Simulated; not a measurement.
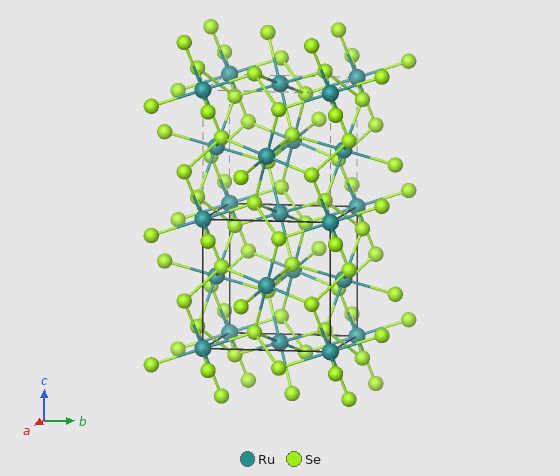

RuSe₂ (space group Pa-3, No. 205): coordinates from a relaxation with DFT PBE, scalar-relativistic, plane waves, PAW.

Bonds are taken as Ru–Se below 2.8 Å and Se–Se below 2.8 Å; no other contact counts. The graph is simplified in the usual way: terminal and isolated atoms are pruned, two-connected atoms become edges.

Question: What kind of net remains, and which atoms are its nodes?

Answer: A binodal (4,6)-connected, three-periodic net: Se is a 4-connected node; Ru is a 6-connected node, in the ratio 2:1.

Question: Is the net interpenetrated?

Answer: It is a single net, without interpenetration.

Question: Give the point symbol of each node (shortest cycle at each angle).

Answer: Se: 5^6; Ru: 5^12.8^3.

Question: How many nodes does the smallest cycle have?

Answer: Five.

The simplified net, drawn on the atoms' positions. Nodes are coloured by element. Edges to nodes outside the piece are drawn as stubs.

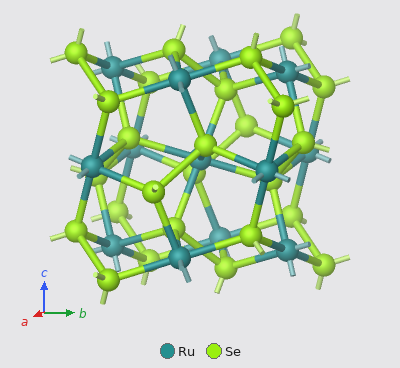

Timing: the PBE cell relaxation behind this (12 atoms in its input) took 35 s on 4 threads of Intel Xeon Platinum 8375C (Ice Lake), with a peak memory of 1.2 GiB. The host was shared with other jobs. The program was a development build.
